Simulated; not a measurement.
Consider this structure.

```cif
data_structure
_symmetry_space_group_name_H-M 'P 1'
_symmetry_Int_Tables_number 1
_cell_length_a 3.8313
_cell_length_b 5.8895
_cell_length_c 6.3326
_cell_angle_alpha 90.000
_cell_angle_beta 90.000
_cell_angle_gamma 90.000
_cell_volume 142.89
loop_
_atom_site_label
_atom_site_type_symbol
_atom_site_fract_x
_atom_site_fract_y
_atom_site_fract_z
_atom_site_occupancy
Si1 Si 0.00000 0.33333 0.06301 1
Si2 Si 0.00000 0.66667 0.56301 1
Si3 Si 0.00000 0.33333 0.43699 1
Si4 Si 0.00000 0.66667 0.93699 1
Si5 Si 0.50000 0.83333 0.06301 1
Si6 Si 0.50000 0.16667 0.56301 1
Si7 Si 0.50000 0.83333 0.43699 1
Si8 Si 0.50000 0.16667 0.93699 1
```

Question: Work out the structure from the coordinates.

Answer: The element is silicon. The structure has Cmcm (No. 63) symmetry and a base-centred orthorhombic lattice. The cell holds eight atoms. The neighbours of Si are four Si in a distorted tetrahedral arrangement at 2.12 to 2.37 Å. The bonds build a three-dimensional framework.

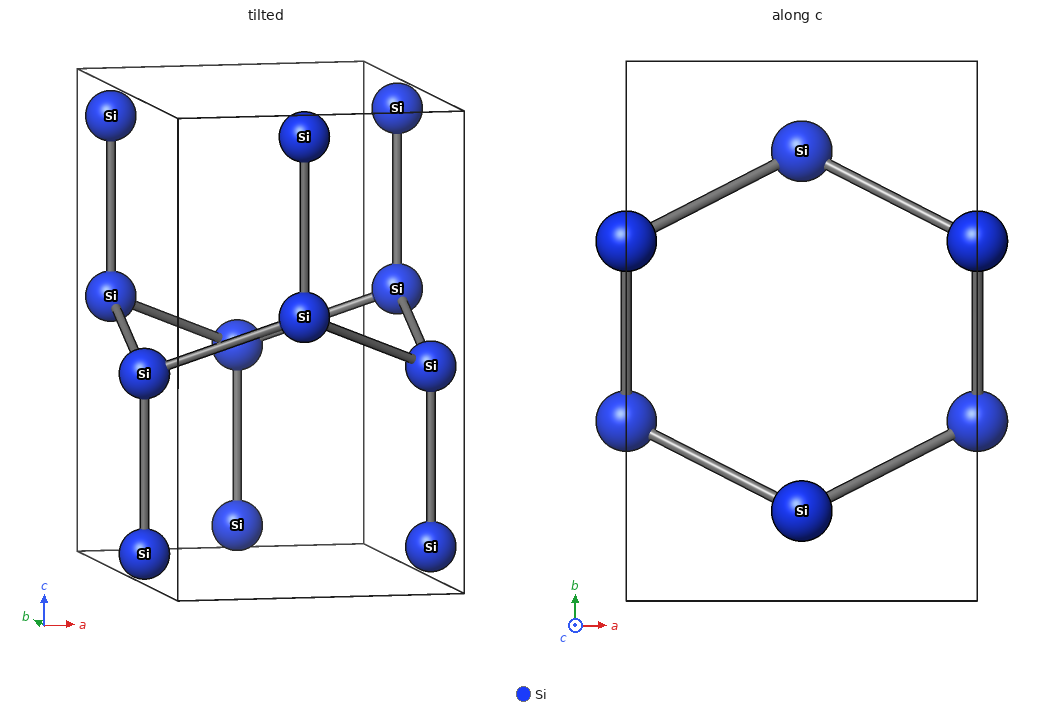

We look at a ball-and-stick model of the crystal slightly off an axis and along the c axis. The conventional unit cell is drawn as a box. Colours: silicon blue.

The structure comes from a structure listed in the Materials Project. The cell was then strained or its atoms displaced on purpose. An electronic-structure calculation with the program was run on it.

At this level of theory the run's own cell isn't at rest (compressed, at 17 GPa and force components up to 2.0 eV/Å), so its distances can differ from those at equilibrium, the more so the softer the solid.

The r2SCAN single point behind this (4 atoms in its input) took 19 s (wall time) on one thread of Arm Neoverse V2, with a peak memory of 0.59 GiB. Command: `dft run input.yaml --threads 1 --pin off --max-ram 2560MiB --backend cpu --events-out ev --progress --plain --runs-dir out`. The host was shared, so the time is rough. The program was a development build.
